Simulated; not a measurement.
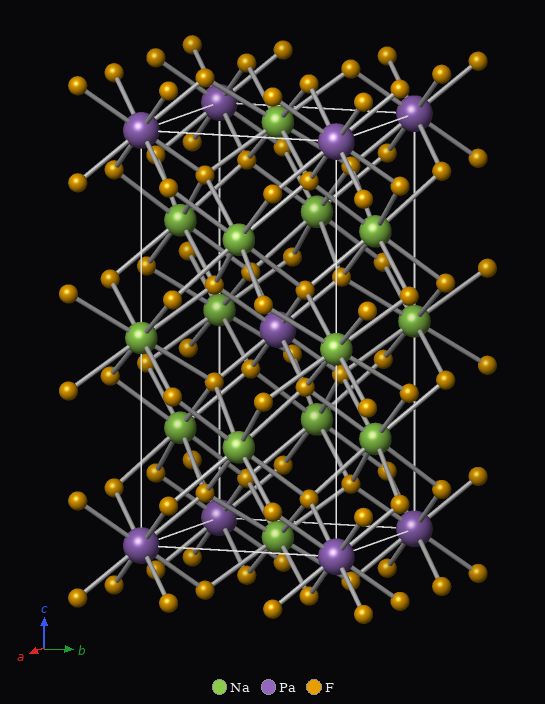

Drawn in the ball-and-stick manner and seen slightly off an axis. Thin lines show the conventional unit cell, with boundary atoms drawn in all their periodic places. Some neighbours outside the box are added.

Treated as bonds: F–Na up to 2.90 Å, F–Pa up to 2.80 Å (cut-off distances).

The composition is Na₃PaF₈.

To which atoms is each F bonded?

Three Na and one Pa in a distorted tetrahedral arrangement.

Which atoms are bonded to Pa?

Eight F in a cubic arrangement.

What is the topology of the bonding, in broad terms?

With all bonds counted the structure is a three-dimensional framework. Leaving out the bonds to Na, what remains is separate PaF8 groups.

The cell started as a structure as deposited in the Crystallography Open Database. The atoms were relaxed in a fixed cell with the program, DFT, PBE, plane-wave PAW, scalar-relativistic.

Timing: a run of the calculation behind this (12 atoms in its input) took 48 s of wall time on one thread of Intel Xeon Platinum 8488C (Sapphire Rapids). The host was shared, so the time is rough. The program was a development build.
